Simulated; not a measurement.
**Mg3Sb2: density, localisation and related maps**

Input file:

```
crystal:
  lattice:
    - [4.582, 0.0, 0.0]
    - [-2.291, 3.968128, 0.0]
    - [0.0, 0.0, 7.244]
  atoms:
    - { symbol: Mg, position: [0.3333333333333333, 0.6666666666666666, 0.63] }
    - { symbol: Mg, position: [0.6666666666666666, 0.3333333333333333, 0.37] }
    - { symbol: Mg, position: [0.0, 0.0, 0.0] }
    - { symbol: Sb, position: [0.3333333333333333, 0.6666666666666666, 0.235] }
    - { symbol: Sb, position: [0.6666666666666666, 0.3333333333333333, 0.765] }
basis:
  ecutwfc: 550.0
kpoints:
  mp_grid:
    grid: [6, 6, 4]
    shift: [0.0, 0.0, 0.0]
  band_path:
    path:
      - [0.0, 0.0, 0.0]
      - [0.5, 0.0, 0.0]
      - [0.33333, 0.33333, 0.0]
      - [0.0, 0.0, 0.0]
      - [0.0, 0.0, 0.5]
      - [0.5, 0.0, 0.5]
      - [0.33333, 0.33333, 0.5]
    npoints: 4
hamiltonian:
  xc: lda
  pseudopotentials:
    kind: paw
scf:
  n_extra_bands: 6
  occupations:
    method: fixed
output:
  write_density: true
  write_potential: true
  volumetric_format: npy
  elf: true
```

Launched as:

```sh
python mg3sb2.py
```

Below, planes, directions and counts refer to the conventional cell (a = 4.58 Å, b = 4.58 Å, c = 7.24 Å, α = 90.00°, β = 90.00°, γ = 120.00°).

Space group P-3m1.

The calculation used DFT LDA, plane waves, PAW.

In a PAW calculation such maps are meaningful between the atoms, not at the nuclei.

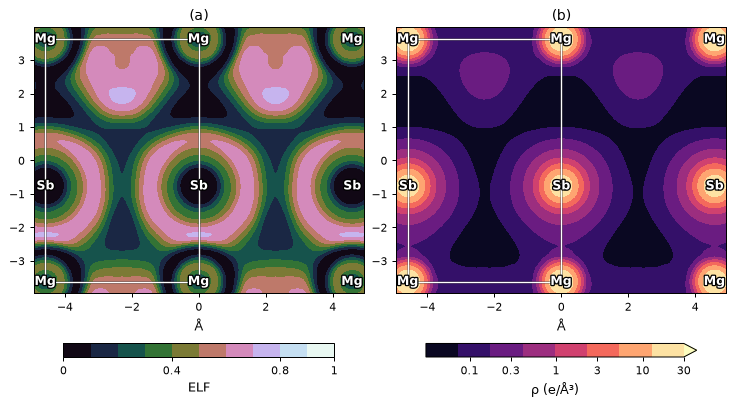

Figure 1. (a) ELF; (b) valence electron density on the (100) plane of the conventional cell.

### What do the fields say about this system?

The section cuts through Mg and Sb sites. Mg–Sb (2.86 Å): ρ is about 0.25 e/Å³ halfway, with its minimum of 0.17 e/Å³ about 1.1 Å from Mg; the ELF peaks at about 0.70 in the valence shell of Sb, 1.5 Å from its nucleus, and is about 0.70 at the midpoint. Between the atoms the lowest density in this plane is 0.03 e/Å³.

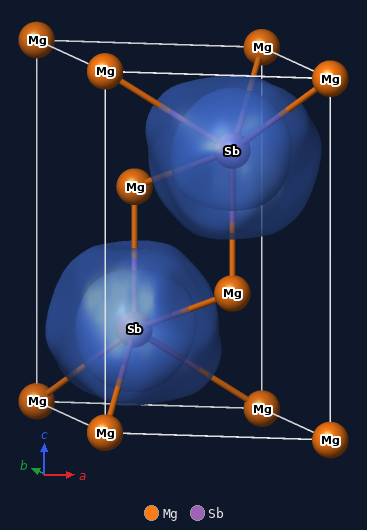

Figure 2. Isosurface of the electron localisation function at 0.55 (blue), seen slightly off an axis. Core shells and regions of very low density are left out. Sticks mark near contacts.

### What do the ELF domains correspond to?

The ELF exceeds this value in two regions wrapped around Sb (the valence shell of each), counted in one cell of 5 atoms. Regions shared between cells count once. Along the contacts the grid gives the following. Mg–Sb (2.82 Å): the ELF peaks at about 0.75 in the valence shell of Sb, 1.4 Å from its nucleus, and is about 0.75 at the midpoint.

### Does the calculation make it a metal, or give it a gap?

It is gapped, with a Kohn–Sham gap of 0.26 eV at the computed k-points (the band edges may lie off the mesh, which would make the gap smaller).

The run behind this (5 atoms in its input) took 7.1 s of wall time on one thread of AMD EPYC 7R43 (Zen 3). The host was shared with other jobs. The program was a development build.
